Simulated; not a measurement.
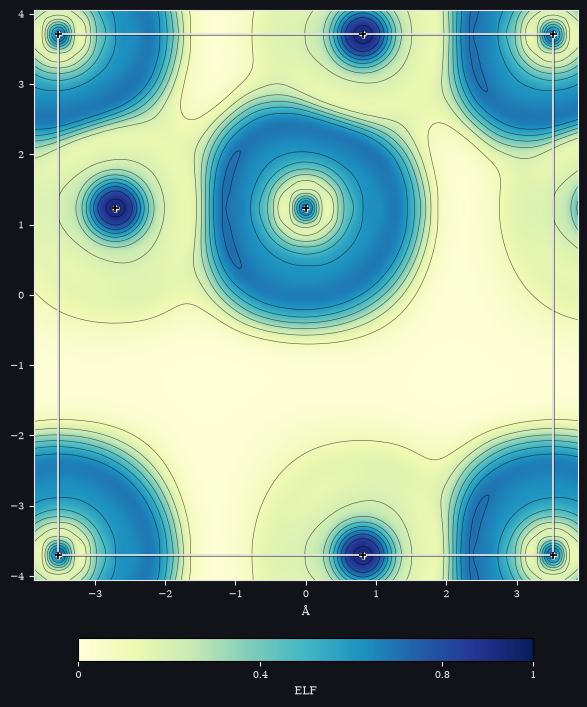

The ELF on a plane through atoms (crosses mark nuclei in the plane).

Theory: Kohn-Sham DFT of a periodic cell, PBE, built-in PAW.

Candidates:
A. CuI, a = 4.28 Å, b = 4.28 Å, c = 7.04 Å, α = 90.00°, β = 90.00°, γ = 120.00°. Space group P6₃mc.
B. BN, a = 2.50 Å, b = 2.50 Å, c = 6.64 Å, α = 90.00°, β = 90.00°, γ = 120.00°. Space group P1; changed on purpose from its base cell (atoms moved at random by about 0.05 A); not relaxed (largest force 1.4 eV/Å); computed pressure about 5 GPa in this cell.
C. Cd, a = 4.44 Å, b = 4.44 Å, c = 4.44 Å, α = 90.00°, β = 90.00°, γ = 90.00°. Space group Fm-3m; a cell that goes back to a database of computed crystals (as listed there, or changed since), not necessarily the ambient phase; computed pressure about 2 GPa in this cell.

### Which system is this?

Candidate A: CuI on the (110) plane of the conventional cell, which holds I and Cu. Cu–I (2.60 Å): the ELF is about 0.55 at the midpoint. Cu–I (2.71 Å): the ELF is about 0.55 at the midpoint.

Cost: 3 timed runs behind this (PBE single point) took 1.1 to 11 s of wall time each, on 1 to 2 threads of Arm Neoverse V2 or Intel Xeon at 2.3 GHz. The hosts were shared, and the program was a development build.
